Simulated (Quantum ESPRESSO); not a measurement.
# Run report: Bi, geometry relaxation (part 1 of 4)

System: Bi (R-3m, 2 atoms in the cell).
Method: Kohn-Sham DFT of a periodic cell, PBEsol, PseudoDojo 0.4.1 SR PBEsol standard, no spin polarisation (Quantum ESPRESSO 7.5).

The structure derives from an entry of the Crystallography Open Database.

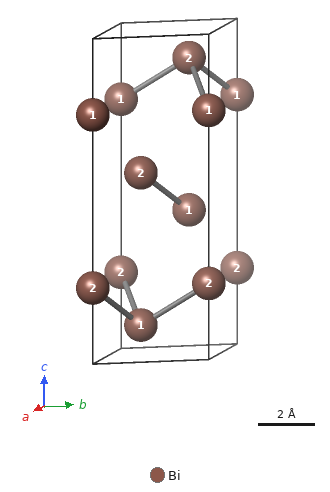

*The structure as given in the input (ball-and-stick view of the cell 3 times as large as that of the calculation, set on its symmetry axes, seen slightly off an axis; atoms are numbered from 1 in the order of the input). An atom can appear more than once, as a periodic image.*

Near neighbours in the periodic cell (some may lie outside the picture): Bi has 3 Bi at 2.97 Å.

### Input file
```
&CONTROL
  calculation = 'relax'
  prefix = 'pwscf'
  outdir = './tmp'
  pseudo_dir = './pseudo'
  tprnfor = .true.
  tstress = .true.
  disk_io = 'low'
  nstep = 40
  forc_conv_thr = 0.0004
  etot_conv_thr = 1d-05
/
&SYSTEM
  ibrav = 0
  A = 4.67180782
  nat = 2
  ntyp = 1
  ecutwfc = 66
  nbnd = 22
  occupations = 'smearing'
  smearing = 'fd'
  degauss = 0.00367493
/
&ELECTRONS
  conv_thr = 4d-10
  electron_maxstep = 120
  mixing_beta = 0.5
/
&IONS
  ion_dynamics = 'bfgs'
/
ATOMIC_SPECIES
Bi   208.9804 Bi.upf
CELL_PARAMETERS alat
   0.4659438239    0.2690127921    0.8429285090
  -0.4659438239    0.2690127921    0.8429285090
   0.0000000000   -0.5380255843    0.8429285090
ATOMIC_POSITIONS alat
Bi     0.0000000000    0.0000000000    1.9370497137
Bi     0.0000000000    0.0000000000    0.5917358133
K_POINTS automatic
5 5 5 0 0 0
```

Launched with:
```bash
OMP_NUM_THREADS=1 mpirun -n 2 pw.x -nk 2 -in pw.in > pw.out
```

### Log
```
This program is part of the open-source Quantum ESPRESSO suite
     for quantum simulation of materials; please cite
         "P. Giannozzi et al., J. Phys.:Condens. Matter 21 395502 (2009);
         "P. Giannozzi et al., J. Phys.:Condens. Matter 29 465901 (2017);
         "P. Giannozzi et al., J. Chem. Phys. 152 154105 (2020);
          URL
     in publications or presentations arising from this work. More details at

     Message from routine setup:
     using ibrav=0 with symmetry is DISCOURAGED, use correct ibrav instead

     K-points division:     npool     =       2
     Subspace diagonalization in iterative solution of the eigenvalue problem:
     a serial algorithm will be used

     G-vector sticks info
     --------------------
     sticks:   dense  smooth     PW     G-vecs:    dense   smooth      PW
     Sum        1345    1345    399                31617    31617    5079

     Using Slab Decomposition

     bravais-lattice index     =            0
     lattice parameter (alat)  =       8.8284  a.u.
     unit-cell volume          =     436.2144 (a.u.)^3
     number of atoms/cell      =            2
     number of atomic types    =            1
     number of electrons       =        30.00
     number of Kohn-Sham states=           22
     kinetic-energy cutoff     =      66.0000  Ry
     charge density cutoff     =     264.0000  Ry
     scf convergence threshold =      4.0E-10
     mixing beta               =       0.5000
     number of iterations used =            8  plain     mixing
     energy convergence thresh.=      1.0E-05
     force convergence thresh. =      4.0E-04
     Exchange-correlation= PBESOL
                           (   1   4  10   8   0   0   0)
     nstep                     =           40

     celldm(1)=   8.828437  celldm(2)=   0.000000  celldm(3)=   0.000000
     celldm(4)=   0.000000  celldm(5)=   0.000000  celldm(6)=   0.000000

     crystal axes: (cart. coord. in units of alat)
               a(1) = (   0.465944   0.269013   0.842929 )
               a(2) = (  -0.465944   0.269013   0.842929 )
               a(3) = (   0.000000  -0.538026   0.842929 )

     reciprocal axes: (cart. coord. in units 2 pi/alat)
               b(1) = (  1.073091  0.619549  0.395447 )
               b(2) = ( -1.073091  0.619549  0.395447 )
               b(3) = (  0.000000 -1.239098  0.395447 )

     PseudoPot. # 1 for Bi read from file:
     Bi.upf
     Pseudo is Norm-conserving + core correction, Zval = 15.0
     Generated using ONCVPSP code by D. R. Hamann
     Using radial grid of 1472 points,  6 beta functions with:
                l(1) =   0
                l(2) =   0
                l(3) =   1
                l(4) =   1
                l(5) =   2
                l(6) =   2

     atomic species   valence    mass     pseudopotential
     Bi               15.00   208.98040     Bi( 1.00)

     12 Sym. Ops., with inversion, found

   Cartesian axes

     site n.     atom                  positions (alat units)
         1        Bi     tau(   1) = (   0.0000000   0.0000000   1.9370497  )
         2        Bi     tau(   2) = (   0.0000000   0.0000000   0.5917358  )

     number of k points=    19  Fermi-Dirac smearing, width (Ry)=  0.0037
                       cart. coord. in units 2pi/alat
        k(    1) = (   0.0000000   0.0000000   0.0000000), wk =   0.0160000
        k(    2) = (   0.0000000  -0.2478197   0.0790893), wk =   0.0960000
        k(    3) = (   0.0000000  -0.4956394   0.1581787), wk =   0.0960000
        k(    4) = (  -0.2146181  -0.1239098   0.1581787), wk =   0.0960000
        k(    5) = (  -0.2146181  -0.3717295   0.2372680), wk =   0.1920000
        k(    6) = (  -0.2146181   0.6195492  -0.0790893), wk =   0.1920000
        k(    7) = (  -0.2146181   0.3717295   0.0000000), wk =   0.0960000
        k(    8) = (  -0.4292363  -0.2478197   0.3163574), wk =   0.0960000
        k(    9) = (  -0.4292363   0.7434591   0.0000000), wk =   0.0960000
        k(   10) = (   0.0000000  -0.0000000   0.2372680), wk =   0.0320000
        k(   11) = (   0.0000000  -0.2478197   0.3163574), wk =   0.0960000
        k(   12) = (   0.0000000   0.7434591   0.0000000), wk =   0.0960000
        k(   13) = (   0.0000000   0.4956394   0.0790893), wk =   0.0960000
        k(   14) = (  -0.2146181  -0.1239098   0.3954467), wk =   0.0960000
        k(   15) = (  -0.2146181   0.8673689   0.0790893), wk =   0.1920000
        k(   16) = (  -0.2146181   0.6195492   0.1581787), wk =   0.1920000
        k(   17) = (   0.6438544   0.3717295  -0.2372680), wk =   0.0960000
        k(   18) = (   0.0000000  -0.0000000   0.4745361), wk =   0.0320000
        k(   19) = (   0.0000000   0.9912788   0.1581787), wk =   0.0960000

     Dense  grid:    31617 G-vectors     FFT dimensions: (  45,  45,  45)

     Initial potential from superposition of free atoms

     starting charge      29.9985, renormalised to      30.0000
     Starting wfcs are   18 randomized atomic wfcs +    4 random wfcs

     Self-consistent Calculation

     iteration #  1     ecut=    66.00 Ry     beta= 0.50
     Davidson diagonalization with overlap
     ethr =  1.00E-02,  avg # of iterations =  5.5

     Threshold (ethr) on eigenvalues was too large:
     Diagonalizing with lowered threshold

     Davidson diagonalization with overlap
     ethr =  1.96E-05,  avg # of iterations =  7.9

     total energy              =    -327.70973253 Ry
     estimated scf accuracy    <       0.00606157 Ry

     iteration #  2     ecut=    66.00 Ry     beta= 0.50
     Davidson diagonalization with overlap
     ethr =  2.02E-05,  avg # of iterations =  1.0

     total energy              =    -327.70982967 Ry
     estimated scf accuracy    <       0.00105284 Ry

     iteration #  3     ecut=    66.00 Ry     beta= 0.50
     Davidson diagonalization with overlap
     ethr =  3.51E-06,  avg # of iterations =  2.1

     total energy              =    -327.70988908 Ry
     estimated scf accuracy    <       0.00003454 Ry

     iteration #  4     ecut=    66.00 Ry     beta= 0.50
     Davidson diagonalization with overlap
     ethr =  1.15E-07,  avg # of iterations =  2.0

     total energy              =    -327.70989315 Ry
     estimated scf accuracy    <       0.00000109 Ry

     iteration #  5     ecut=    66.00 Ry     beta= 0.50
     Davidson diagonalization with overlap
     ethr =  3.63E-09,  avg # of iterations =  2.0

     total energy              =    -327.70989335 Ry
     estimated scf accuracy    <       0.00000010 Ry

     iteration #  6     ecut=    66.00 Ry     beta= 0.50
     Davidson diagonalization with overlap
     ethr =  3.18E-10,  avg # of iterations =  2.0

     total energy              =    -327.70989335 Ry
     estimated scf accuracy    <       0.00000001 Ry

     iteration #  7     ecut=    66.00 Ry     beta= 0.50
     Davidson diagonalization with overlap
     ethr =  3.65E-11,  avg # of iterations =  2.0

     total energy              =    -327.70989336 Ry
     estimated scf accuracy    <          1.3E-09 Ry

     iteration #  8     ecut=    66.00 Ry     beta= 0.50
     Davidson diagonalization with overlap
     ethr =  4.33E-12,  avg # of iterations =  2.0

     End of self-consistent calculation

          k = 0.0000 0.0000 0.0000 (  3955 PWs)   bands (ev):

   -12.0430 -12.0430 -11.8409 -11.8409 -11.8338 -11.5972 -11.5801 -11.5801
   -11.4257 -11.4257  -2.6916   3.8672   9.0867   9.8740   9.8740  13.6647
    14.1942  14.1942  16.6280  17.0123  17.0123  17.3318

          k = 0.0000-0.2478 0.0791 (  3967 PWs)   bands (ev):

   -12.0078 -11.9955 -11.8288 -11.8121 -11.8060 -11.6214 -11.6037 -11.5938
   -11.4803 -11.4627  -2.2668   2.9007   9.2773   9.7969   9.8103  12.6408
    13.2101  13.3509  16.0350  16.7231  17.6420  20.0755

          k = 0.0000-0.4956 0.1582 (  3940 PWs)   bands (ev):

   -11.9352 -11.8727 -11.8076 -11.7432 -11.7406 -11.6958 -11.6662 -11.6245
   -11.5927 -11.5358  -1.0648   0.9527   9.3230   9.7466  10.3968  11.1288
    11.7332  12.2671  17.4011  19.1559  19.9092  20.5960

          k =-0.2146-0.1239 0.1582 (  3954 PWs)   bands (ev):

   -12.0363 -11.9547 -11.8460 -11.7990 -11.7946 -11.6289 -11.6139 -11.5808
   -11.5294 -11.4283  -2.1676   2.8562   8.4059   9.0532  10.2454  12.2932
    13.9322  14.8731  15.7443  17.8497  18.5567  18.6123

          k =-0.2146-0.3717 0.2373 (  3942 PWs)   bands (ev):

   -11.9949 -11.8722 -11.8201 -11.7822 -11.7332 -11.6842 -11.6366 -11.6150
   -11.6023 -11.4720  -1.2834   1.6274   7.8636   8.3689   9.0754  13.6221
    13.8454  14.3945  15.6132  19.1312  20.4777  20.7270

          k =-0.2146 0.6195-0.0791 (  3940 PWs)   bands (ev):

   -11.9564 -11.8072 -11.7884 -11.7619 -11.7356 -11.7113 -11.6700 -11.6438
   -11.6226 -11.5161  -0.2619   0.3784   7.3327   8.8242   9.3073  12.3300
    12.8225  15.1927  17.6830  18.4019  19.2323  21.3385

          k =-0.2146 0.3717 0.0000 (  3957 PWs)   bands (ev):

   -11.9955 -11.8865 -11.8106 -11.7984 -11.7319 -11.6925 -11.6268 -11.6099
   -11.5858 -11.4748  -1.5551   1.8678   7.9264  10.0193  10.0883  11.4890
    11.8412  15.1915  15.9654  17.6175  19.5850  20.7889

          k =-0.4292-0.2478 0.3164 (  3955 PWs)   bands (ev):

   -12.0251 -11.8567 -11.8472 -11.7336 -11.7253 -11.6754 -11.6732 -11.6650
   -11.5762 -11.4328  -0.8985   1.7412   6.3724   7.7409   8.0927  13.3381
    16.1014  16.6102  16.8985  20.0300  20.6832  21.7664

          k =-0.4292 0.7435 0.0000 (  3946 PWs)   bands (ev):

   -11.9962 -11.8481 -11.8224 -11.7356 -11.7341 -11.6842 -11.6662 -11.6558
   -11.5999 -11.4686  -0.2632   0.9667   6.0147   7.9189   8.1243  14.4050
    14.7918  15.6182  17.8434  19.3879  20.4146  22.4229

          k = 0.0000-0.0000 0.2373 (  3976 PWs)   bands (ev):

   -12.0103 -12.0103 -11.8269 -11.8269 -11.8191 -11.6102 -11.5920 -11.5920
   -11.4627 -11.4627  -2.3767   2.8173   9.6883  10.0158  10.0158  13.1022
    13.3330  13.3330  15.9744  17.5600  17.5600  18.9527

          k = 0.0000-0.2478 0.3164 (  3957 PWs)   bands (ev):

   -11.9843 -11.9436 -11.8035 -11.8033 -11.7943 -11.6310 -11.6149 -11.6108
   -11.5336 -11.4951  -1.7688   1.9351   7.7685  10.3165  11.0278  11.5980
    12.2575  15.2029  16.6018  17.7318  18.8955  19.6398

          k = 0.0000 0.7435 0.0000 (  3936 PWs)   bands (ev):

   -11.9319 -11.8864 -11.8112 -11.7447 -11.7324 -11.6925 -11.6603 -11.6207
   -11.5943 -11.5396  -0.5473   0.6135   7.1460   9.2235   9.5084  12.6115
    13.0685  14.5374  16.9443  18.7310  19.7155  21.7443

          k = 0.0000 0.4956 0.0791 (  3957 PWs)   bands (ev):

   -11.9967 -11.8480 -11.8349 -11.7513 -11.7327 -11.6845 -11.6712 -11.6381
   -11.5876 -11.4674  -1.2035   1.5418   8.0495   8.6219   8.7106  13.3440
    13.4848  14.2007  15.2682  19.9545  20.6251  21.3765

          k =-0.2146-0.1239 0.3954 (  3963 PWs)   bands (ev):

   -12.0013 -11.9077 -11.8335 -11.7786 -11.7740 -11.6425 -11.6303 -11.5933
   -11.5861 -11.4672  -1.5252   1.6923   7.8591   8.9148   9.3227  13.7126
    14.4930  14.5706  15.7408  19.4480  20.4402  20.5009

          k =-0.2146 0.8674 0.0791 (  3942 PWs)   bands (ev):

   -11.9747 -11.8894 -11.8110 -11.7866 -11.7242 -11.6776 -11.6325 -11.6153
   -11.6044 -11.4971  -0.6591   1.0726   6.6976   7.1721  10.3438  12.4334
    15.4967  16.1706  16.9302  17.9066  20.7334  21.4888

          k =-0.2146 0.6195 0.1582 (  3954 PWs)   bands (ev):

   -11.9814 -11.8374 -11.8103 -11.7443 -11.7357 -11.6945 -11.6671 -11.6470
   -11.6051 -11.4889  -0.2998   0.7819   6.6838   7.1435   9.9165  12.1640
    15.3190  15.7317  17.0718  18.5589  20.5600  21.2849

          k = 0.6439 0.3717-0.2373 (  3934 PWs)   bands (ev):

   -11.9927 -11.8744 -11.8421 -11.7327 -11.7263 -11.6817 -11.6658 -11.6378
   -11.5875 -11.4705  -0.4673   1.1002   5.9745   8.1990   8.2904  13.8249
    15.2298  15.8552  17.7287  19.6324  20.4211  22.1481

          k = 0.0000-0.0000 0.4745 (  3947 PWs)   bands (ev):

   -11.9451 -11.9451 -11.8016 -11.8016 -11.7897 -11.6370 -11.6131 -11.6131
   -11.5356 -11.5356  -1.6032   1.1741  10.2656  10.4081  10.4081  12.1152
    12.1152  12.2351  17.3905  19.2550  19.2550  21.0990

          k = 0.0000 0.9913 0.1582 (  3943 PWs)   bands (ev):

   -11.9383 -11.9323 -11.8055 -11.7833 -11.7737 -11.6443 -11.6249 -11.6142
   -11.5600 -11.5393  -1.0764   0.9607   7.3910   9.4763   9.7992  13.0248
    13.2177  15.6338  17.1307  18.2350  19.0411  21.1666

     the Fermi energy is    11.0783 ev

!    total energy              =    -327.70989336 Ry
     estimated scf accuracy    <          4.7E-11 Ry
     smearing contrib. (-TS)   =      -0.00041039 Ry
     internal energy E=F+TS    =    -327.70948297 Ry

     The total energy is F=E-TS. E is the sum of the following terms:
     one-electron contribution =     -98.39460361 Ry
     hartree contribution      =      67.54754037 Ry
     xc contribution           =     -85.96146487 Ry
     ewald contribution        =    -210.90095486 Ry

     convergence has been achieved in   8 iterations

     Forces acting on atoms (cartesian axes, Ry/au):

     atom    1 type  1   force =     0.00000000    0.00000000   -0.01685141
     atom    2 type  1   force =    -0.00000000   -0.00000000    0.01685141

     Total force =     0.023831     Total SCF correction =     0.000042

     Computing stress (Cartesian axis) and pressure

          total   stress  (Ry/bohr**3)                   (kbar)     P=       45.75
   0.00036747   0.00000000  -0.00000000           54.06        0.00       -0.00
  -0.00000000   0.00036747   0.00000000           -0.00       54.06        0.00
   0.00000000   0.00000000   0.00019816            0.00        0.00       29.15

     BFGS Geometry Optimization
     Energy error            =      5.7E-04 Ry
     Gradient error          =      1.7E-02 Ry/Bohr

     number of scf cycles    =   1
     number of bfgs steps    =   0

     energy             new  =    -327.7098933565 Ry

     new trust radius        =       0.0168514113 bohr
     new conv_thr            =       0.0000000004 Ry

ATOMIC_POSITIONS (alat)
Bi               0.0000000000        0.0000000000        1.9351409488
Bi              -0.0000000000        0.0000000000        0.5936445782

     NEW-OLD atomic charge density approx. for the potential

     Self-consistent Calculation

     iteration #  1     ecut=    66.00 Ry     beta= 0.50
     Davidson diagonalization with overlap
     ethr =  1.00E-06,  avg # of iterations =  5.0

     Threshold (ethr) on eigenvalues was too large:
     Diagonalizing with lowered threshold

     Davidson diagonalization with overlap
     ethr =  1.61E-08,  avg # of iterations =  2.6

     total energy              =    -327.71039768 Ry
     estimated scf accuracy    <       0.00000396 Ry

     iteration #  2     ecut=    66.00 Ry     beta= 0.50
     Davidson diagonalization with overlap
     ethr =  1.32E-08,  avg # of iterations =  2.0

     total energy              =    -327.71039827 Ry
     estimated scf accuracy    <       0.00000048 Ry

     iteration #  3     ecut=    66.00 Ry     beta= 0.50
     Davidson diagonalization with overlap
     ethr =  1.59E-09,  avg # of iterations =  1.1

     total energy              =    -327.71039831 Ry
     estimated scf accuracy    <       0.00000008 Ry

     iteration #  4     ecut=    66.00 Ry     beta= 0.50
     Davidson diagonalization with overlap
     ethr =  2.66E-10,  avg # of iterations =  1.8

     total energy              =    -327.71039831 Ry
     estimated scf accuracy    <          2.8E-09 Ry

     iteration #  5     ecut=    66.00 Ry     beta= 0.50
     Davidson diagonalization with overlap
     ethr =  9.22E-12,  avg # of iterations =  2.2

     End of self-consistent calculation

          k = 0.0000 0.0000 0.0000 (  3955 PWs)   bands (ev):

   -12.0373 -12.0373 -11.8369 -11.8369 -11.8336 -11.5975 -11.5813 -11.5813
   -11.4281 -11.4281  -2.6757   3.8527   9.0584   9.8865   9.8865  13.7299
    14.2002  14.2002  16.5676  16.9970  16.9970  17.3406

          k = 0.0000-0.2478 0.0791 (  3967 PWs)   bands (ev):

   -12.0011 -11.9898 -11.8248 -11.8087 -11.8057 -11.6209 -11.6043 -11.5955
   -11.4828 -11.4661  -2.2516   2.8916   9.2666   9.8161   9.8203  12.6398
    13.2113  13.3268  16.0360  16.7184  17.6480  20.0880

          k = 0.0000-0.4956 0.1582 (  3940 PWs)   bands (ev):

   -11.9256 -11.8669 -11.8025 -11.7411 -11.7397 -11.6946 -11.6657 -11.6266
   -11.5971 -11.5421  -1.0496   0.9494   9.3468   9.7936  10.3899  11.1143
    11.7011  12.2118  17.3985  19.1719  19.9224  20.5758

          k =-0.2146-0.1239 0.1582 (  3954 PWs)   bands (ev):

   -12.0306 -11.9476 -11.8429 -11.7951 -11.7936 -11.6288 -11.6150 -11.5819
   -11.5334 -11.4307  -2.1514   2.8448   8.4062   9.0658  10.2430  12.2711
    13.9804  14.8665  15.7120  17.8444  18.5647  18.6129

          k =-0.2146-0.3717 0.2373 (  3942 PWs)   bands (ev):

   -11.9884 -11.8646 -11.8176 -11.7784 -11.7324 -11.6825 -11.6378 -11.6197
   -11.6035 -11.4754  -1.2675   1.6230   7.8833   8.3749   9.0502  13.6166
    13.8439  14.3885  15.6017  19.1252  20.4605  20.7431

          k =-0.2146 0.6195-0.0791 (  3940 PWs)   bands (ev):

   -11.9479 -11.8036 -11.7844 -11.7565 -11.7350 -11.7103 -11.6699 -11.6455
   -11.6259 -11.5215  -0.2453   0.3776   7.3466   8.8305   9.2968  12.3002
    12.8096  15.1899  17.6811  18.4044  19.2396  21.3212

          k =-0.2146 0.3717 0.0000 (  3957 PWs)   bands (ev):

   -11.9887 -11.8801 -11.8069 -11.7963 -11.7314 -11.6904 -11.6269 -11.6110
   -11.5900 -11.4785  -1.5423   1.8679   7.9339  10.0331  10.1197  11.4458
    11.7938  15.2213  15.9720  17.5810  19.5814  20.8083

          k =-0.4292-0.2478 0.3164 (  3955 PWs)   bands (ev):

   -12.0196 -11.8537 -11.8417 -11.7317 -11.7225 -11.6740 -11.6731 -11.6691
   -11.5774 -11.4351  -0.8831   1.7452   6.3676   7.7158   8.1048  13.3710
    16.0841  16.5734  16.8833  20.0420  20.6956  21.7710

          k =-0.4292 0.7435 0.0000 (  3946 PWs)   bands (ev):

   -11.9895 -11.8453 -11.8205 -11.7329 -11.7322 -11.6808 -11.6675 -11.6565
   -11.6009 -11.4721  -0.2511   0.9763   6.0106   7.9013   8.1306  14.4317
    14.7765  15.5831  17.8406  19.3971  20.3997  22.4286

          k = 0.0000-0.0000 0.2373 (  3976 PWs)   bands (ev):

   -12.0035 -12.0035 -11.8225 -11.8225 -11.8184 -11.6110 -11.5937 -11.5937
   -11.4662 -11.4662  -2.3569   2.7935   9.6820  10.0313  10.0313  13.1198
    13.3298  13.3298  15.9700  17.5499  17.5499  18.9621

          k = 0.0000-0.2478 0.3164 (  3957 PWs)   bands (ev):

   -11.9785 -11.9339 -11.7996 -11.7987 -11.7930 -11.6316 -11.6173 -11.6119
   -11.5399 -11.4978  -1.7464   1.9129   7.7768  10.3612  11.0301  11.5882
    12.2125  15.2172  16.5866  17.7336  18.9080  19.6320

          k = 0.0000 0.7435 0.0000 (  3936 PWs)   bands (ev):
```

The PBEsol relaxation behind this (2 atoms in its input) took 72 s of wall time on 2 MPI ranks of Arm Neoverse V1. The host was shared with other jobs, which can slow a run.
